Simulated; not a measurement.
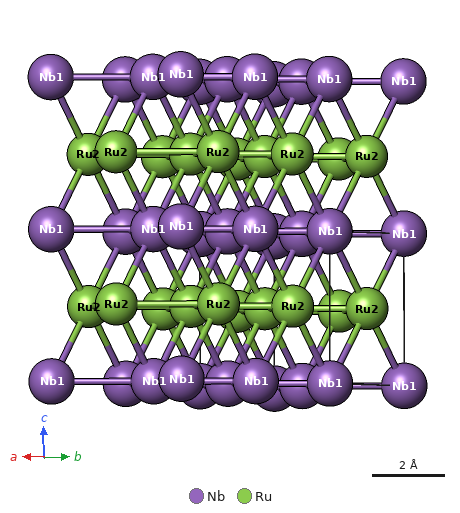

The starting point is a symmetric starting cell of NbRu. A ball-and-stick model of the conventional cell (2 times the calculation's cell), repeated 3 × 1 × 2 with one cell outlined, seen from a free direction. Lengths and directions refer to the drawn axes.

Level of theory: DFT PBE, scalar-relativistic, plane waves, PAW. Settings: plane-wave cutoff 420 eV; k-point mesh 16 × 16 × 10; occupations gaussian; smearing width 0.1 eV; no spin polarisation.

Change: The cell is strained by +8.9 % roughly along [0 −1 3], +3.6 % along [0 3 1], −2.7 % along a (volume +9.8 %), the atoms keeping their fractional coordinates. No relaxation follows. The starting cell wasn't computed here and needn't be at equilibrium, so the pressure needn't be due to the change alone.

Input file:
```yaml
crystal:
  lattice:
    - [2.4172231116, -1.5923823738, -0.0238948552]
    - [2.4172231116, 1.5923823738, -0.0238948552]
    - [-0.0585082678, 0.0, 4.6076841708]
  atoms:
    - { symbol: Nb, position: [0.0, 0.0, 0.0] }
    - { symbol: Ru, position: [0.5, 0.5, 0.5] }
basis:
  ecutwfc: 420
kpoints:
  mp_grid: { grid: [16, 16, 10] }
hamiltonian:
  xc: pbe
scf:
  occupations: { method: gaussian, width: 0.1 }
output:
  forces: true
  stress: true
  eigenvalues: true
```

### What is the effect?

Some distances before and after: Nb–Ru 2.677 → 2.801 Å, Ru–Ru 3.274 → 3.185 Å, Nb–Nb 3.274 → 3.185 Å, Ru–Ru 2.847 → 2.895 Å. The space group stays C2/m (No. 12). The pressure is −19.4 GPa (not all of it need come from the change, since the unchanged cell can be under pressure at this level too). The principal stresses (compression positive) are −14.9 GPa along a, −18.8 GPa roughly along b, −24.4 GPa roughly along c. All forces vanish by symmetry.

The changed structure in the same view:

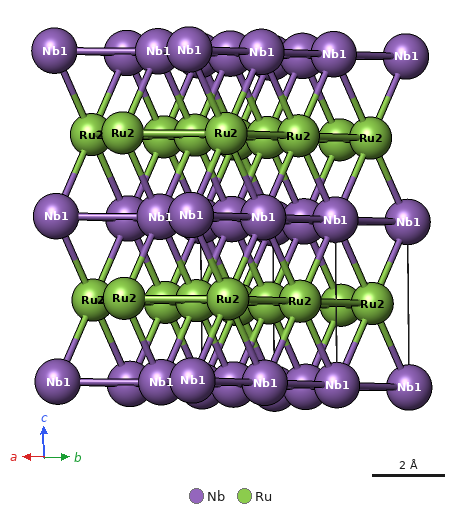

Cost: the PBE single point behind this (2 atoms in its input) took 14 s of wall time on one thread (processor not recorded). The program was a development build.
